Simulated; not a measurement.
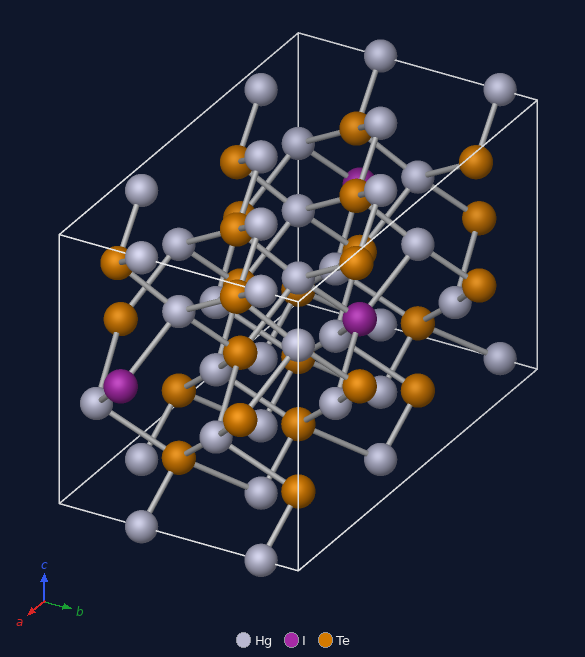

The figure gives a ball-and-stick picture of the atoms, viewed along [111]. The frame is the conventional unit cell; atoms at its boundary are shown with their periodic copies.

The cell is given by a = 16.153 Å, b = 9.326 Å, c = 10.408 Å, α = 90.00°, β = 90.00°, γ = 90.00°.

Pairs joined by sticks: Hg–I up to 3.52 Å, Hg–Te up to 3.42 Å (cut-off distances).

The composition is Hg$_{12}$Te$_{11}$I.

### What kind of lattice is this?

Base-centred monoclinic.

### How many neighbours does I have, and of what kind?

Four Hg at about 2.7 to 3.3 Å.

### Is the bonded network molecular, chain-like, layered or three-dimensional?

The bonds build a three-dimensional framework.

Starting structure: a structure listed in the Materials Project, repeated into a supercell with a point defect put in. Earlier steps of the study may have refined or changed the cell and positions. An electronic-structure calculation with the program was run on it.

At this level of theory the cell isn't at rest (force components up to 0.6 eV/Å), so its distances can differ from those at equilibrium, the more so the softer the solid.

The run behind this (24 atoms in its input) needed 96 s (wall time) on 4 threads of Arm Neoverse V1, with a peak memory of 4.1 GiB. Command: `dft run input.yaml --threads 4 --pin off --max-ram 8192MiB --backend cpu --events-out ev --progress --plain --runs-dir out`. The host was shared, and the program was a development build.
